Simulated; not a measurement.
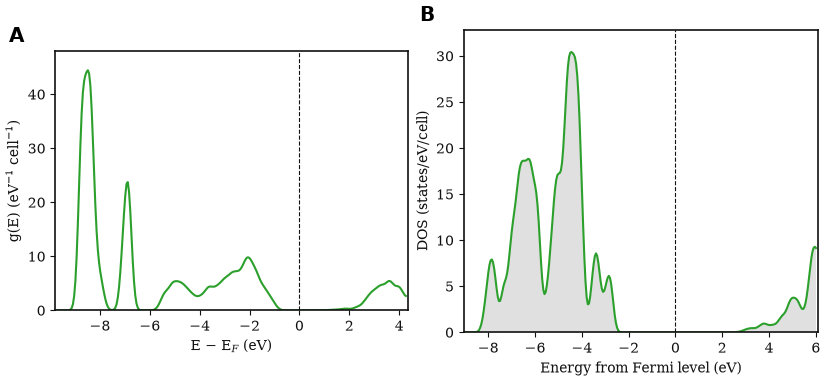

Two computed total densities of states (energies from the Fermi level, put mid-gap where there is a gap; curves built from the levels of the k mesh are broadened by Gaussians of 0.3 to 0.4 eV).

> Match each plot to its system.
1. ZnCd₃S₄, space group Cm (No. 8), 8 atoms in the cell, MgZn3O4-8 type type; r2SCAN+rVV10, the program
2. BaZnF₄, space group Cmc2_1, 12 atoms in the cell; r2SCAN+rVV10, the program

A is 1 (ZnCd₃S₄: gap 1.7 eV, 8 atoms in the cell); B is 2 (BaZnF₄: gap 5.4 eV, 12 atoms in the cell).

Timing: of two timed runs behind this (r2SCAN+rVV10 single point), the shorter needed 54 s of wall time and the longer 2.3 min, on 2 threads of AMD EPYC 7R13 (Zen 3), plus one NVIDIA H100 GPU for one of the runs. Shared hosts; development build.
